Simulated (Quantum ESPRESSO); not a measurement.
## Band-structure run of Pt

System: Pt (1 atom in the cell).
Method: Kohn-Sham DFT of a periodic cell, r2SCAN, SG15 PBE 1.2, no spin polarisation (Quantum ESPRESSO 7.5).

The structure derives from an entry of the Crystallography Open Database.

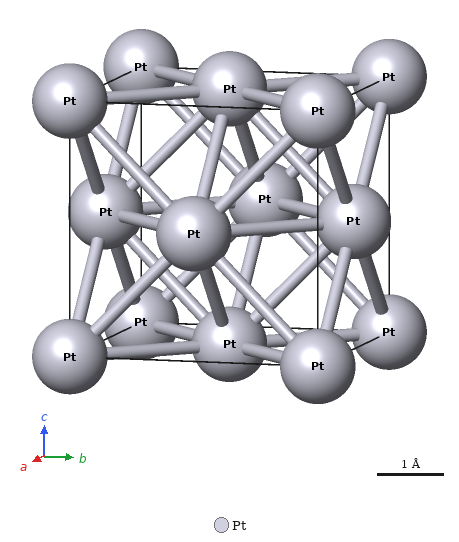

Fig. 1: The structure as given in the input (ball-and-stick view of the cell 4 times as large as that of the calculation, set on its symmetry axes, seen slightly off an axis). Near neighbours in the crystal (not all of them lie inside the picture): Pt has 12 Pt at 2.77 Å.

Input file
```
&CONTROL
  calculation = 'scf'
  prefix = 'pwscf'
  outdir = './tmp'
  pseudo_dir = './pseudo'
  tprnfor = .true.
  tstress = .true.
  disk_io = 'low'
/
&SYSTEM
  ibrav = 0
  A = 2.77313137
  nat = 1
  ntyp = 1
  ecutwfc = 70
  nbnd = 15
  input_dft = 'r2scan'
  occupations = 'smearing'
  smearing = 'fd'
  degauss = 0.00367493
  nosym = .true.
/
&ELECTRONS
  conv_thr = 1d-08
  electron_maxstep = 120
  mixing_beta = 0.5
/
ATOMIC_SPECIES
Pt   195.0840 Pt_ONCV_PBE-1.2.upf
CELL_PARAMETERS alat
   0.0000000000    0.7071067823    0.7071067823
   0.7071067823    0.0000000000    0.7071067823
   0.7071067823    0.7071067823    0.0000000000
ATOMIC_POSITIONS alat
Pt     0.0000000000    0.0000000000    0.0000000000
K_POINTS automatic
9 9 9 0 0 0
```

File bands.in
```
&CONTROL
  calculation = 'bands'
  prefix = 'pwscf'
  outdir = './tmp'
  pseudo_dir = './pseudo'
  disk_io = 'low'
  verbosity = 'high'
/
&SYSTEM
  ibrav = 0
  A = 2.77313137
  nat = 1
  ntyp = 1
  ecutwfc = 70
  nbnd = 15
  input_dft = 'r2scan'
  occupations = 'smearing'
  smearing = 'fd'
  degauss = 0.00367493
  nosym = .true.
/
&ELECTRONS
  conv_thr = 1d-08
  electron_maxstep = 120
  mixing_beta = 0.5
  diago_full_acc = .true.
  startingwfc = 'random'
/
ATOMIC_SPECIES
Pt   195.0840 Pt_ONCV_PBE-1.2.upf
CELL_PARAMETERS alat
   0.0000000000    0.7071067823    0.7071067823
   0.7071067823    0.0000000000    0.7071067823
   0.7071067823    0.7071067823    0.0000000000
ATOMIC_POSITIONS alat
Pt     0.0000000000    0.0000000000    0.0000000000
K_POINTS crystal
60
 0.0000000000  0.0000000000  0.0000000000 1
 0.0625000000  0.0000000000  0.0625000000 1
 0.1250000000  0.0000000000  0.1250000000 1
 0.1875000000  0.0000000000  0.1875000000 1
 0.2500000000  0.0000000000  0.2500000000 1
 0.3125000000  0.0000000000  0.3125000000 1
 0.3750000000  0.0000000000  0.3750000000 1
 0.4375000000  0.0000000000  0.4375000000 1
 0.5000000000  0.0000000000  0.5000000000 1
 0.5000000000  0.0625000000  0.5625000000 1
 0.5000000000  0.1250000000  0.6250000000 1
 0.5000000000  0.1875000000  0.6875000000 1
 0.5000000000  0.2500000000  0.7500000000 1
 0.4375000000  0.3125000000  0.7500000000 1
 0.3750000000  0.3750000000  0.7500000000 1
 0.3375000000  0.3375000000  0.6750000000 1
 0.3000000000  0.3000000000  0.6000000000 1
 0.2625000000  0.2625000000  0.5250000000 1
 0.2250000000  0.2250000000  0.4500000000 1
 0.1875000000  0.1875000000  0.3750000000 1
 0.1500000000  0.1500000000  0.3000000000 1
 0.1125000000  0.1125000000  0.2250000000 1
 0.0750000000  0.0750000000  0.1500000000 1
 0.0375000000  0.0375000000  0.0750000000 1
 0.0000000000  0.0000000000  0.0000000000 1
 0.0625000000  0.0625000000  0.0625000000 1
 0.1250000000  0.1250000000  0.1250000000 1
 0.1875000000  0.1875000000  0.1875000000 1
 0.2500000000  0.2500000000  0.2500000000 1
 0.3125000000  0.3125000000  0.3125000000 1
 0.3750000000  0.3750000000  0.3750000000 1
 0.4375000000  0.4375000000  0.4375000000 1
 0.5000000000  0.5000000000  0.5000000000 1
 0.5250000000  0.4500000000  0.5250000000 1
 0.5500000000  0.4000000000  0.5500000000 1
 0.5750000000  0.3500000000  0.5750000000 1
 0.6000000000  0.3000000000  0.6000000000 1
 0.6250000000  0.2500000000  0.6250000000 1
 0.5833333333  0.2500000000  0.6666666667 1
 0.5416666667  0.2500000000  0.7083333333 1
 0.5000000000  0.2500000000  0.7500000000 1
 0.5000000000  0.2857142857  0.7142857143 1
 0.5000000000  0.3214285714  0.6785714286 1
 0.5000000000  0.3571428571  0.6428571429 1
 0.5000000000  0.3928571429  0.6071428571 1
 0.5000000000  0.4285714286  0.5714285714 1
 0.5000000000  0.4642857143  0.5357142857 1
 0.5000000000  0.5000000000  0.5000000000 1
 0.4821428571  0.4821428571  0.5357142857 1
 0.4642857143  0.4642857143  0.5714285714 1
 0.4464285714  0.4464285714  0.6071428571 1
 0.4285714286  0.4285714286  0.6428571429 1
 0.4107142857  0.4107142857  0.6785714286 1
 0.3928571429  0.3928571429  0.7142857143 1
 0.3750000000  0.3750000000  0.7500000000 1
 0.6250000000  0.2500000000  0.6250000000 1
 0.5937500000  0.1875000000  0.5937500000 1
 0.5625000000  0.1250000000  0.5625000000 1
 0.5312500000  0.0625000000  0.5312500000 1
 0.5000000000  0.0000000000  0.5000000000 1
```

Run on 2 threads of Arm Neoverse V1, 24 GiB of memory available, shared host.

Command:
```bash
OMP_NUM_THREADS=1 mpirun -n 2 pw.x -nk 2 -in pw.in > pw.out
OMP_NUM_THREADS=1 mpirun -n 2 pw.x -nk 2 -in bands.in > bands.out
```

Output
```
This program is part of the open-source Quantum ESPRESSO suite
     for quantum simulation of materials; please cite
         "P. Giannozzi et al., J. Phys.:Condens. Matter 21 395502 (2009);
         "P. Giannozzi et al., J. Phys.:Condens. Matter 29 465901 (2017);
         "P. Giannozzi et al., J. Chem. Phys. 152 154105 (2020);
          URL
     in publications or presentations arising from this work. More details at

     IMPORTANT: XC functional enforced from input :
     Exchange-correlation= R2SCAN
                           (   0   0   0   0   0 497 498)
     Any further DFT definition will be discarded
     Please, verify this is what you really want

     K-points division:     npool     =       2
     Subspace diagonalization in iterative solution of the eigenvalue problem:
     a serial algorithm will be used

     G-vector sticks info
     --------------------
     sticks:   dense  smooth     PW     G-vecs:    dense   smooth      PW
     Sum         517     517    169                 7991     7991    1471

     Using Slab Decomposition

     bravais-lattice index     =            0
     lattice parameter (alat)  =       5.2405  a.u.
     unit-cell volume          =     101.7637 (a.u.)^3
     number of atoms/cell      =            1
     number of atomic types    =            1
     number of electrons       =        18.00
     number of Kohn-Sham states=           15
     kinetic-energy cutoff     =      70.0000  Ry
     charge density cutoff     =     280.0000  Ry
     scf convergence threshold =      1.0E-08
     mixing beta               =       0.5000
     number of iterations used =            8  plain     mixing
     Exchange-correlation= R2SCAN
                           (   0   0   0   0   0 497 498)

     celldm(1)=   5.240459  celldm(2)=   0.000000  celldm(3)=   0.000000
     celldm(4)=   0.000000  celldm(5)=   0.000000  celldm(6)=   0.000000

     crystal axes: (cart. coord. in units of alat)
               a(1) = (   0.000000   0.707107   0.707107 )
               a(2) = (   0.707107   0.000000   0.707107 )
               a(3) = (   0.707107   0.707107   0.000000 )

     reciprocal axes: (cart. coord. in units 2 pi/alat)
               b(1) = ( -0.707107  0.707107  0.707107 )
               b(2) = (  0.707107 -0.707107  0.707107 )
               b(3) = (  0.707107  0.707107 -0.707107 )

     PseudoPot. # 1 for Pt read from file:
     Pt_ONCV_PBE-1.2.upf
     Pseudo is Norm-conserving, Zval = 18.0
     Generated using ONCVPSP code by D. R. Hamann
     Using radial grid of  602 points,  8 beta functions with:
                l(1) =   0
                l(2) =   0
                l(3) =   1
                l(4) =   1
                l(5) =   2
                l(6) =   2
                l(7) =   3
                l(8) =   3

     atomic species   valence    mass     pseudopotential
     Pt               18.00   195.08400     Pt( 1.00)

     No symmetry found

   Cartesian axes

     site n.     atom                  positions (alat units)
         1        Pt     tau(   1) = (   0.0000000   0.0000000   0.0000000  )

     number of k points=   365  Fermi-Dirac smearing, width (Ry)=  0.0037

     Number of k-points >= 100: set verbosity='high' to print them.

     Dense  grid:     7991 G-vectors     FFT dimensions: (  27,  27,  27)

     WARNING: libxc functional with ID  497 depends
      on external parameters: check the user_guide of
      QE if you need to modify them or to check their
      default values.

     WARNING: libxc functional with ID  498 depends
      on external parameters: check the user_guide of
      QE if you need to modify them or to check their
      default values.

     Initial potential from superposition of free atoms

     starting charge      17.9731, renormalised to      18.0000
     Starting wfcs are random

     Self-consistent Calculation

     iteration #  1     ecut=    70.00 Ry     beta= 0.50
     Davidson diagonalization with overlap
     ethr =  1.00E-02,  avg # of iterations =  7.8

     total energy              =    -242.56927422 Ry
     estimated scf accuracy    <      11.50618741 Ry

     iteration #  2     ecut=    70.00 Ry     beta= 0.50
     Davidson diagonalization with overlap
     ethr =  1.00E-02,  avg # of iterations =  1.0

     total energy              =    -242.60722496 Ry
     estimated scf accuracy    <       2.75827397 Ry

     iteration #  3     ecut=    70.00 Ry     beta= 0.50
     Davidson diagonalization with overlap
     ethr =  1.00E-02,  avg # of iterations =  1.0

     total energy              =    -242.60829071 Ry
     estimated scf accuracy    <       0.00466663 Ry

     iteration #  4     ecut=    70.00 Ry     beta= 0.50
     Davidson diagonalization with overlap
     ethr =  2.59E-05,  avg # of iterations =  4.1

     total energy              =    -242.60839807 Ry
     estimated scf accuracy    <       0.00021671 Ry

     iteration #  5     ecut=    70.00 Ry     beta= 0.50
     Davidson diagonalization with overlap
     ethr =  1.20E-06,  avg # of iterations =  3.1

     total energy              =    -242.60841324 Ry
     estimated scf accuracy    <       0.00000215 Ry

     iteration #  6     ecut=    70.00 Ry     beta= 0.50
     Davidson diagonalization with overlap
     ethr =  1.19E-08,  avg # of iterations =  2.9

     total energy              =    -242.60841424 Ry
     estimated scf accuracy    <       0.00000044 Ry

     iteration #  7     ecut=    70.00 Ry     beta= 0.50
     Davidson diagonalization with overlap
     ethr =  2.42E-09,  avg # of iterations =  1.1

     total energy              =    -242.60841425 Ry
     estimated scf accuracy    <       0.00000006 Ry

     iteration #  8     ecut=    70.00 Ry     beta= 0.50
     Davidson diagonalization with overlap
     ethr =  3.59E-10,  avg # of iterations =  1.3

     End of self-consistent calculation

     Number of k-points >= 100: set verbosity='high' to print the bands.

     the Fermi energy is    23.2077 ev

!    total energy              =    -242.60841425 Ry
     estimated scf accuracy    <          7.4E-10 Ry
     smearing contrib. (-TS)   =      -0.00081581 Ry
     internal energy E=F+TS    =    -242.60759845 Ry

     The total energy is F=E-TS. E is the sum of the following terms:
     one-electron contribution =     -58.72719606 Ry
     hartree contribution      =      39.82042144 Ry
     xc contribution           =     -23.25963201 Ry
     ewald contribution        =    -200.44119181 Ry

     convergence has been achieved in   8 iterations

     Forces acting on atoms (cartesian axes, Ry/au):

     atom    1 type  1   force =     0.00000000    0.00000000    0.00000000

     Total force =     0.000000     Total SCF correction =     0.000006

     Computing stress (Cartesian axis) and pressure

          total   stress  (Ry/bohr**3)                   (kbar)     P=       35.91
   0.00024409  -0.00000002  -0.00000000           35.91       -0.00       -0.00
  -0.00000002   0.00024410  -0.00000001           -0.00       35.91       -0.00
  -0.00000000  -0.00000001   0.00024408           -0.00       -0.00       35.91

=------------------------------------------------------------------------------=
   JOB DONE.
=------------------------------------------------------------------------------=
```

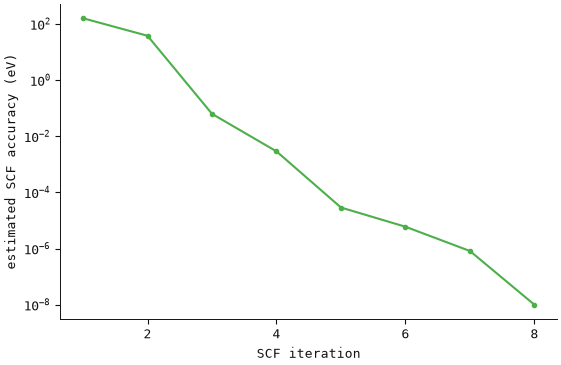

Fig. 2: Convergence of the self-consistent field: estimated SCF accuracy against the iteration. The field takes 8 iterations in all.

Results in brief

| quantity | value |
| --- | --- |
| outcome | converged |
| space group (tolerance 0.01 Å) | Fm-3m (225) |
| electrons treated | 18 |
| free energy | −3300.8556 eV |
| Fermi energy of the self-consistent step | 23.208 eV |
| gap on the k-point mesh | none (metallic) |
| pressure | 3.59 GPa |
| largest force (length of the vector) | under 0.001 eV/Å |
| wall time | 2.6 min (CPU time 5.1 min) |
| peak memory | 0.18 GiB |

Notes

Further notes kept with the run: potentials made for another functional. Points of doubt noted for this run: coarse mesh; potentials made for another functional. Spin–orbit coupling is left out, which matters for Pt.
